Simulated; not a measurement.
**Two runs on ZrS₂**

System: ZrS₂ (P-1, 6 atoms in the cell).
Method of the first run: DFT, LDA, plane waves, PAW, no spin polarisation.

The structure derives from an entry of the Crystallography Open Database. Text and figures count atoms from 1; the logs count them from 0 in places.

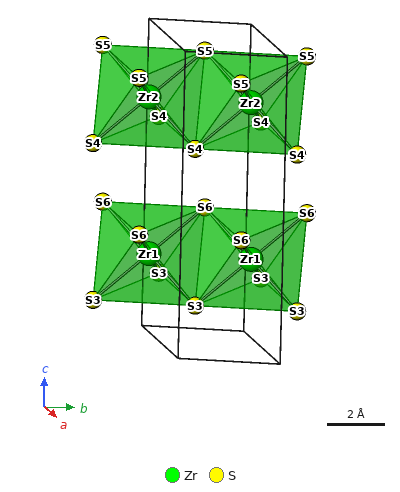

Fig. 1: The structure (polyhedral view of the cell of the calculation, set on other vectors, seen slightly off an axis; polyhedra are completed across the faces of the cell; atoms are numbered from 1 in the order of the input). An atom can appear more than once, as a periodic image.

### Input file, the first run
```yaml
crystal:
  lattice:
    - [-3.6299990406, 0.0, 0.0]
    - [-1.8149995203, -3.1436713848, 0.0]
    - [-0.7259998081, 0.0, 11.7]
  atoms:
    - { symbol: Zr, position: [-0.15, 0.0, 0.75] }
    - { symbol: Zr, position: [-0.05, 0.0, 0.25] }
    - { symbol: S, position: [0.1584133333, 0.3333333333, 0.8746] }
    - { symbol: S, position: [0.2584133333, 0.3333333333, 0.3746] }
    - { symbol: S, position: [0.6415866667, 0.6666666667, 0.1254] }
    - { symbol: S, position: [0.5415866667, 0.6666666667, 0.6254] }
basis:
  ecutwfc: 420
kpoints:
  mp_grid: { grid: [8, 8, 3] }
hamiltonian:
  xc: lda
scf:
  occupations: { method: gaussian, width: 0.05 }
  algorithm: direct_min
output:
  forces: true
  eigenvalues: true
  stress: true
```

Command:
```bash
dft run input.yaml --threads 2 --pin off --max-ram 5120MiB --backend cpu --events-out ev --progress --plain --runs-dir out
```

Hardware: 2 threads of Arm Neoverse V1, 24 GiB of memory available, shared host.

### Output, shortened to warnings, some set-up lines, iterations and results (the first run)
```
Basis set: ecut = 420 eV, 2573 PW (Γ)
Symmetry: 2 space group operations
k-points: 98 of 192
Initial density: superposition of atomic densities (neutral atoms: chi_scale 0, normalization atom), corrected by the library's trained network
[...]
SCF iter   1: F=—  HF=-11642.502766 eV  |F-HF|=—  |Δ(HF+E_count)|=         —  Δρ=6.58e-3  dr2=8.94e-2  ethr=1.77e-3  ⟨swp⟩=5.0  Hψ=12337  notcnv=0
SCF iter   2: F=—  HF=-11642.501093 eV  |F-HF|=—  |Δ(HF+E_count)|=   1.67e-3  Δρ=4.09e-3  dr2=7.06e-2  ethr=1.86e-4  ⟨swp⟩=4.1  Hψ=8288  notcnv=0
SCF iter   3: F=—  HF=-11642.487825 eV  |F-HF|=—  |Δ(HF+E_count)|=   1.33e-2  Δρ=2.74e-4  dr2=2.97e-4  ethr=4.22e-7  ⟨swp⟩=3.9  Hψ=13721  notcnv=0
SCF iter   4: F=—  HF=-11642.487767 eV  |F-HF|=—  |Δ(HF+E_count)|=   5.79e-5  Δρ=4.23e-5  dr2=6.08e-6  ethr=3.96e-7  ⟨swp⟩=3.0  Hψ=5640  notcnv=0
SCF iter   5: F=—  HF=-11642.487765 eV  |F-HF|=—  |Δ(HF+E_count)|=   1.66e-6  Δρ=6.44e-6  dr2=6.38e-8  ethr=8.12e-9  ⟨swp⟩=3.0  Hψ=7075  notcnv=0
SCF iter   6: F=-11642.487765 eV  HF=-11642.487765 eV  |F-HF|=6.25e-9  |Δ(HF+E_count)|=  4.55e-11  Δρ=1.60e-6  dr2=7.38e-9  ethr=8.52e-11  ⟨swp⟩=4.2  Hψ=8008  notcnv=0
SCF 1 converged in 6 iterations: F = -11642.487765 eV  dr2 = 7.38e-9
  Residual-converged pass: ⟨swp⟩=3.0  Hψ=6097  notcnv=0  max |occ|·‖R‖ = 6.2e-6 eV (tolerance 6.7e-6 eV)  dr2=7.50e-9  dr2_onsite=9.94e-11  max |Δocc| = 1.8e-20
SCF converged after 6 iterations
Stability not checked: this state was not tested for a lower state beside it, because a direct minimisation reached the state, and no test of it is asked (direct_minimisation; see scf.lower_state_search)
Free energy (F): -11642.487765 eV
Harris-Foulkes:  -11642.487765 eV  (|F-HF|=6.25e-9)
Internal energy: -11642.487765 eV  (E = F + TS)
E sigma→0 (E₀):  -11642.487765 eV
Fermi energy:    7.511408 eV
--- Per-component energies (eV) ---
  E_band       = -327.203334
  E_kinetic    = 1095.905079
  E_local      = -2574.530820  (includes V_loc(G=0)·N_el)
  E_nonlocal   = 281.863270
  E_hartree    = 895.516148
  E_xc         = -707.636939
  E_vxc        = -734.202922  (∫ρ·V_xc dr)
  E_paw        = -7972.176341  (= ΣΔE_a)
  E_vpaw       = -187.271752  (= ΣTr[D̂ρ^β])
  E_aug_tail   = 0.000050  (compensation charges beyond the density's cutoff)
  E_ewald      = -2662.781803
  E_core_change = 1.353592  (= ΣΔE_core)
  E_smearing   = -0.000000  (= −TS)
  E_closure    = 0.000000  (closes the sum)
  Σ components = -11642.487765   (vs F -11642.487765, Δ=0.00e0)
--- Forces (eV/Å), atoms counted from 1 ---
  atom   1  Zr    -0.01057707    -0.00172056    -0.00554363
  atom   2  Zr     0.01057707     0.00172056     0.00554363
  atom   3  S     -0.02887606     0.01388634    -0.27587455
  atom   4  S      0.00714605    -0.00546309    -0.21765545
  atom   5  S      0.02887606    -0.01388634     0.27587455
  atom   6  S     -0.00714605     0.00546309     0.21765545
  max |Σ_I F_I| component: 2.78e-17 eV/Å
--- Stress (GPa, compression-positive) ---
       -2.531583      -0.027981       0.257198
       -0.027981      -2.514504      -0.097221
        0.257199      -0.097221      -2.389172
  P = ⅓ Tr σ = -2.4784 GPa (-24.784 kbar)
```

For the second run the input was changed thus:
```diff
-  xc: lda
+  xc: pbesol
-  algorithm: direct_min
```

Predict how the results change.

The total energies belong to different methods, so their difference says nothing on which is more stable or more accurate. The gap on the mesh goes from 0.58 to 0.62 eV. The pressure goes from −2.48 to −0.28 GPa. The largest force goes from 0.278 to 0.141 eV/Å. The functional changes from LDA to PBEsol. Along LDA, PBEsol, PBE and RPBE the binding weakens and the preferred volume grows, so the same cell is under more pressure with the later ones. On the same kind of shared host the second run took about 0.27 times as long.

### Output, shortened to warnings, some set-up lines, iterations and results (the second run)
```
Basis set: ecut = 420 eV, 2573 PW (Γ), exchange–correlation on 50×50×160 points (8 copies of the dense FFT grid, shifted against one another)
Symmetry: 2 space group operations
k-points: 98 of 192
Initial density: superposition of atomic densities (neutral atoms: chi_scale 0, normalization atom), corrected by the library's trained network
[...]
SCF iter   1: F=—  HF=-11806.301087 eV  |F-HF|=—  |Δ(HF+E_count)|=         —  Δρ=5.30e-3  dr2=8.05e-2  ethr=1.77e-3  ⟨swp⟩=5.9  Hψ=13105  notcnv=0
SCF iter   2: F=—  HF=-11806.285251 eV  |F-HF|=—  |Δ(HF+E_count)|=   1.58e-2  Δρ=1.74e-3  dr2=4.30e-3  ethr=1.68e-4  ⟨swp⟩=2.7  Hψ=4906  notcnv=0  defer=74
SCF iter   3: F=—  HF=-11806.284839 eV  |F-HF|=—  |Δ(HF+E_count)|=   4.12e-4  Δρ=8.29e-4  dr2=9.45e-4  ethr=8.96e-6  ⟨swp⟩=2.1  Hψ=4659  notcnv=0  defer=26
SCF iter   4: F=—  HF=-11806.284844 eV  |F-HF|=—  |Δ(HF+E_count)|=   5.10e-6  Δρ=1.29e-4  dr2=2.54e-5  ethr=1.97e-6  ⟨swp⟩=2.9  Hψ=5678  notcnv=0  defer=26
SCF iter   5: F=—  HF=-11806.284962 eV  |F-HF|=—  |Δ(HF+E_count)|=   1.18e-4  Δρ=3.94e-5  dr2=7.07e-6  ethr=5.30e-8  ⟨swp⟩=2.0  Hψ=4013  notcnv=0  defer=26
SCF iter   6: F=—  HF=-11806.284963 eV  |F-HF|=—  |Δ(HF+E_count)|=   1.23e-6  Δρ=1.69e-5  dr2=1.17e-6  ethr=1.47e-8  ⟨swp⟩=2.0  Hψ=3828  notcnv=0  defer=26
SCF iter   7: F=-11806.284964 eV  HF=-11806.284964 eV  |F-HF|=3.22e-8  |Δ(HF+E_count)|=   4.09e-7  Δρ=3.90e-6  dr2=3.31e-8  ethr=2.08e-10  ⟨swp⟩=6.6  Hψ=12250  notcnv=0
SCF 1 converged in 7 iterations: F = -11806.284964 eV  dr2 = 3.31e-8
SCF converged after 7 iterations
Free energy (F): -11806.284964 eV
Harris-Foulkes:  -11806.284964 eV  (|F-HF|=3.22e-8)
Internal energy: -11806.284964 eV  (E = F + TS)
E sigma→0 (E₀):  -11806.284964 eV
Fermi energy:    7.672752 eV
--- Per-component energies (eV) ---
  E_band       = -320.744422
  E_kinetic    = 1093.380537
  E_local      = -2562.485124  (includes V_loc(G=0)·N_el)
  E_nonlocal   = 273.427560
  E_hartree    = 894.156613
  E_xc         = -707.098103
  E_vxc        = -732.213505  (∫ρ·V_xc dr)
  E_paw        = -8135.463931  (= ΣΔE_a)
  E_vpaw       = -181.170433  (= ΣTr[D̂ρ^β])
  E_aug_tail   = 0.000051  (compensation charges beyond the density's cutoff)
  E_ewald      = -2662.781803
  E_core_change = 0.579238  (= ΣΔE_core)
  E_smearing   = -0.000000  (= −TS)
  E_closure    = 0.000000  (closes the sum)
  Σ components = -11806.284964   (vs F -11806.284964, Δ=0.00e0)
--- Forces (eV/Å), atoms counted from 1 ---
  atom   1  Zr    -0.01067947    -0.00157937    -0.00592891
  atom   2  Zr     0.01067947     0.00157937     0.00592891
  atom   3  S     -0.03305697     0.01767745    -0.13541981
  atom   4  S      0.00676245    -0.00535053    -0.07627726
  atom   5  S      0.03305697    -0.01767745     0.13541981
  atom   6  S     -0.00676245     0.00535053     0.07627726
  max |Σ_I F_I| component: 0.00e0 eV/Å
--- Stress (GPa, compression-positive) ---
       -0.370056      -0.044438       0.267956
       -0.044438      -0.344164      -0.110188
        0.267956      -0.110188      -0.120302
  P = ⅓ Tr σ = -0.2782 GPa (-2.782 kbar)
```

### The two runs side by side

| quantity | the first run | the second run |
| --- | --- | --- |
| outcome | converged | converged |
| free energy per atom (eV) | −1940.4146 | −1967.7142 |
| gap on the mesh (eV) | 0.58 | 0.62 |
| pressure (GPa) | −2.48 | −0.28 |
| largest force (eV/Å) | 0.278 | 0.141 |
| irreducible k-points | 98 | 98 |
| plane waves at Γ | 2573 | 2573 |
| SCF iterations | – | 7 |
| wall time (shared host) | 46 s | 12 s |
